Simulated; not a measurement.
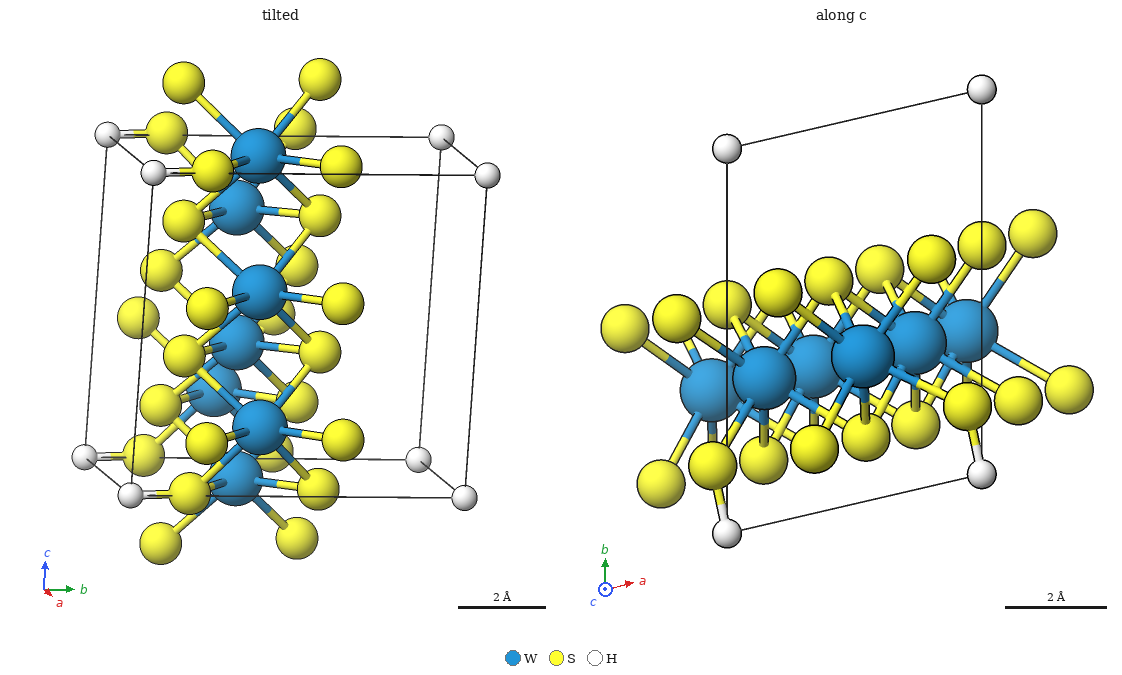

View slightly off an axis and along the c axis, drawn as a ball-and-stick model. The lines enclose the simulation cell; boundary atoms appear with their images. A few atoms beyond the faces are included. Cell: a = 5.521 Å, b = 7.698 Å, c = 8.434 Å, α = 85.51°, β = 70.89°, γ = 76.17°.

The solid is HW$_{5}$S$_{10}$. In the cell are 1 H, 5 W, 10 S, which makes 1 formula unit. Each W atom is coordinated by six S in a trigonal prismatic arrangement at about 2.4 Å. The coordination shell of H holds one S at about 1.4 Å. Some metal-metal contacts may not be counted. The contacts within bonding distance build HW5S10 layers parallel to (010).

The initial geometry was a structure listed in the Materials Project, repeated into a supercell with a point defect put in. The atoms were relaxed in a fixed cell with DFT PBE, scalar-relativistic, plane waves, PAW.

Timing: the PBE relaxation behind this (16 atoms in its input) took 13 s of wall time on 4 threads of Intel Xeon at 2.7 GHz, with a peak memory of 0.48 GiB. The host was shared with other jobs. The program was a development build.
